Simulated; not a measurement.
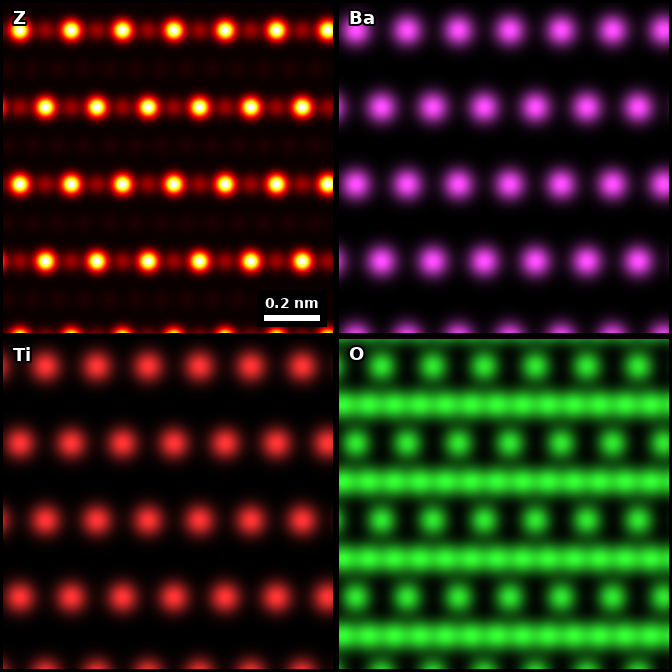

A crystal along [221]. Panel Z: Simulated incoherent Z contrast: every atom adds Z^1.8 spread by a probe of 0.59 Å full width; channelling and multiple scattering are left out. The other panels are simulated element maps (the number of atoms of one element along the beam, blurred by 0.9 Å; each on its own scale, no channelling).

Describe the distribution of the elements over the columns.

Answer. The projected cell (1.87 × 2.95 Å, 108°) holds 4 columns: 2 of O, 1 of Ba and 1 of Ti + O. Columns shared by several elements: Ti + O. The brightest columns of the Z-contrast image hold Ba.

The crystal is BaTiO₃ (Pm-3m, No. 221). Atomic positions: the end point of a relaxation (final pressure about 5 GPa) with DFT, PAW plane waves, r2scan.

The run behind this (10 atoms in its input) needed 95 s of wall time on 2 threads (processor not recorded). The program was a development build.
